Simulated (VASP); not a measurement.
The cell below is TaRu (Cmmm). Source of the atomic positions: a cell listed in the Materials Project, as set up for an electronic-structure calculation.

```cif
data_structure
_symmetry_space_group_name_H-M 'Cmmm'
_symmetry_Int_Tables_number 65
_cell_length_a 3.3082
_cell_length_b 4.6832
_cell_length_c 4.1624
_cell_angle_alpha 90.000
_cell_angle_beta 90.000
_cell_angle_gamma 90.000
_cell_volume 64.49
loop_
_atom_site_label
_atom_site_type_symbol
_atom_site_symmetry_multiplicity
_atom_site_Wyckoff_symbol
_atom_site_fract_x
_atom_site_fract_y
_atom_site_fract_z
_atom_site_occupancy
Ta1 Ta 2 c 0.50000 0.00000 0.50000 1
Ru1 Ru 2 a 0.00000 0.00000 0.00000 1
```

Atoms are hard spheres with metallic radii: Ta 1.46 Å, Ru 1.34 Å.

Question: Find the largest hole by geometry, and further ones that a grid search gives (radius above 0.15 Å; smaller ones may be missed, and maxima closer than 0.25 Å are merged).

Answer:
```csv
hole,site,"x, y, z",radius (Å),nearest atoms,shape
V1,8n,"0.000, 0.625, 0.933",0.44,3 Ru + 1 Ta,distorted tetrahedral
V2,8m,"0.250, 0.750, 0.775",0.37,2 Ru + 2 Ta,tetrahedral
V3,8n,"0.500, 0.375, 0.616",0.36,3 Ta + 1 Ru,tetrahedral
```

Nearest atoms are those whose sphere lies within 0.15 Å of the hole's sphere; in brackets, those within 0.5 Å. The largest sphere that fits anywhere has a diameter of 0.87 Å; the largest that can travel through the crystal, about 0.6 Å.

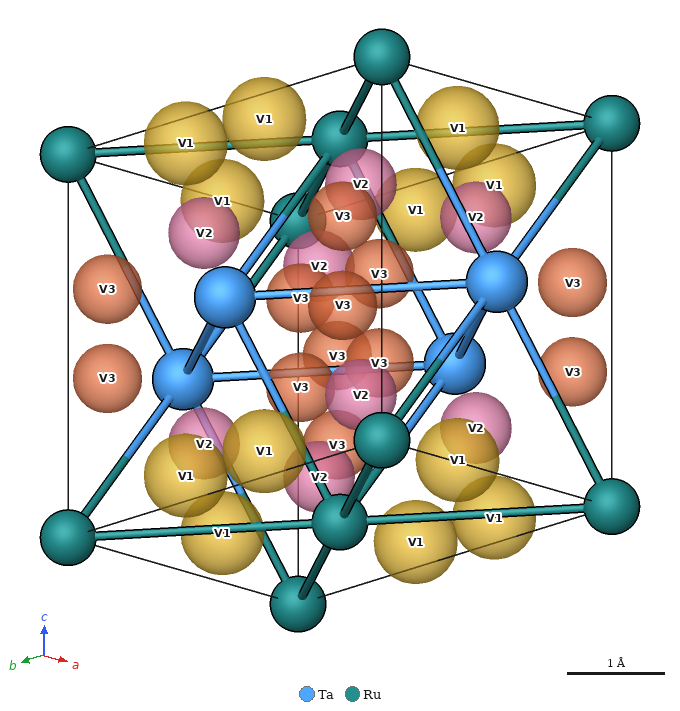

Translucent spheres (V1, V2, V3) fill the 3 holes listed first by a grid search for holes with a radius above 0.15 Å (the largest is sure; smaller ones may be missed, and maxima closer than 0.25 Å are merged) at their true size; atoms are drawn smaller than their model radii. View from a free direction.

Time and hardware: the PBE single point behind this (2 atoms in its input) needed 53 s of wall time on one MPI rank of Intel Xeon Platinum 8488C (Sapphire Rapids). Launch command: `mpirun -np 1 vasp_std > vasp.out`. The host was shared with other jobs.
